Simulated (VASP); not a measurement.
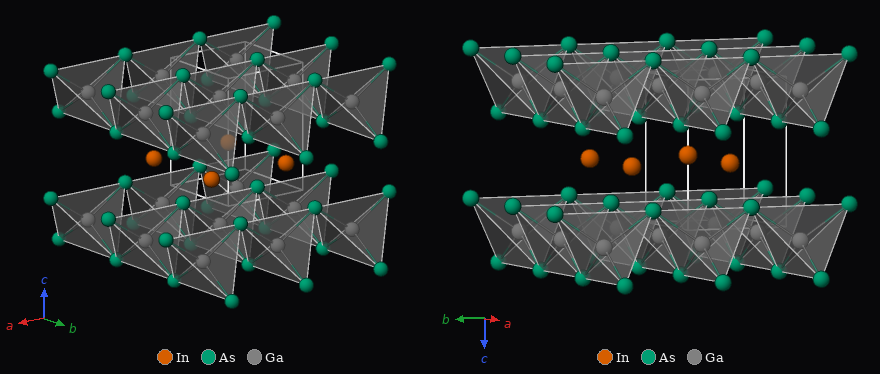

Polyhedra are drawn about Ga (bonds: As–Ga below 2.8 Å); other atoms are plain spheres. Two views of the same piece.

InGaAs₂ (space group P-4m2, No. 115). Coordinates: a cell listed in the Materials Project, as set up for an electronic-structure calculation.

> What figure surrounds each Ga atom, and what does it share with the other drawn polyhedra?

Ga: GaAs4 tetrahedron, sharing corners with four neighbours.

> How do these polyhedra hang together as a whole?

They form layers of corner-sharing tetrahedra parallel to (001). Their corner atoms also have In as close neighbours (those links are not drawn).

> How far apart are the centres of linked polyhedra?

Centre to centre across a shared corner: 4.23 Å.

Cost: the PBE single point behind this (4 atoms in its input) needed 31 s on one MPI rank of Intel Xeon 6975P-C (Granite Rapids). Command: `mpirun -np 1 vasp_std > vasp.out`. The host was shared, so the time is rough.
